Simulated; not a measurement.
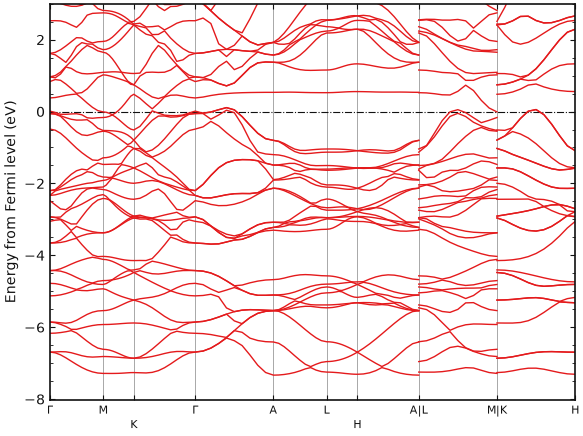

Band structure. Energies are counted from the Fermi level.

System: HfRuP, space group P-62m, 9 atoms in the cell.

Space group P-62m (No. 189). a = 6.398 Å, b = 6.398 Å, c = 3.767 Å, α = 90.00°, β = 90.00°, γ = 120.00°
| atom | site | symmetry | x | y | z |
| --- | --- | --- | --- | --- | --- |
| Hf | 3g | m2m | 0.5835 | 0.0000 | 0.5000 |
| Ru | 3f | m2m | 0.0000 | 0.2464 | 0.0000 |
| P | 1b | -62m | 0.0000 | 0.0000 | 0.5000 |
| P | 2c | -6.. | 0.3333 | 0.6667 | 0.0000 |

Level of theory: PBEsol, built-in PAW, no spin polarisation, no spin-orbit coupling, 5×5×7 k mesh, 420 eV cutoff, Fermi-Dirac smearing of 0.05 eV.

Question: Is there a gap at the Fermi level?

Answer: A metal: bands cross the Fermi level along this path.

Question: Which levels at H lie nearest to the Fermi level?

Answer: At H the nearest levels lie 1.09 eV below and 0.56 eV above the Fermi level.

Spin-orbit coupling is left out, which matters for Hf. The PAW data sets were made with another functional. The cell is at −3 GPa in this functional. The cell comes from a database of computed structures, and whether it is the stable form of this composition wasn't checked. Bands are joined in order of energy, so crossings between the computed points show as kinks or gaps.

Time and hardware: the PBEsol band structure behind this (9 atoms in its input) took 52 s on 4 threads of Arm Neoverse V2, with a peak memory of 1 GiB. The command was `dft run input.yaml --threads 4 --pin off --max-ram 11264MiB --backend cpu --events-out ev --progress --plain --runs-dir out`. The host was shared, so the time is rough. The program was a development build.
